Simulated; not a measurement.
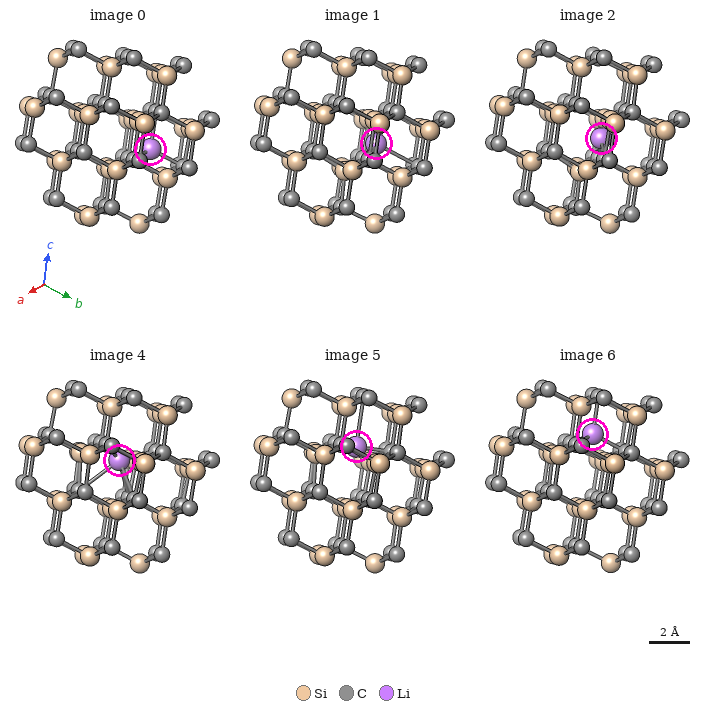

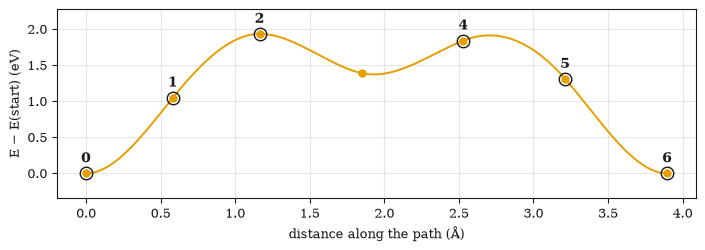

A search for the minimum-energy path of a defect cell of composition LiSi₁₆C₁₆ (cell charge +1) (33 atoms in the cell) by the nudged elastic band. Images are numbered from 0 (start) to 6 (end). A ball-and-stick model of the atoms within 5.1 Å of the middle of the path, seen slightly off an axis. The moving atom is ringed, with any periodic copies. Bonds to atoms that aren't drawn are left out.

These are results of an electronic-structure code, DFT PBE, scalar-relativistic, plane waves, PAW, not measurements. Run with plane-wave cutoff 420 eV; k-point mesh 2 × 2 × 2; Gaussian smearing 0.02 eV; 5 movable images; climbing image.

> Describe the mechanism and the energy profile.

The path has more than one stage, and so few images may leave a stage unresolved. The Li atom travels furthest, 3.10 Å from end to end, along [0 −1 1], on a path that bends up to 1.04 Å away from the straight line. At the highest image its nearest neighbour (C) is 1.86 Å away, against 1.90 Å at the start, and the surrounding atoms stand up to 0.16 Å off the mean of their end positions. The two ends have the same energy, and the highest point, image 2, lies 1.93 eV above the start. The profile has 2 maxima (images 2, 4) with a dip at image 3 (+1.39 eV), so the process runs in steps. The band converged in 11 iterations. The largest component of the band force went from 34 to 0.043 eV/Å. The climbing image converged on the top of the path. Its curvatures weren't checked.

Limits of the set-up: the periodic images lie only 7.6 Å apart, so the values are limited by the cell's size; the cell is charged, on a uniform background, and energies carry no finite-size correction.

Run time: a run of the PBE path search behind this (33 atoms in its input) needed 6 min on 4 threads of Arm Neoverse V1, with a peak memory of 1.7 GiB. Command: `dft run input.yaml --threads 4 --pin off --max-ram 8192MiB --backend cpu --events-out ev --progress --plain --runs-dir out`. The host was shared with other jobs. The program was a development build.
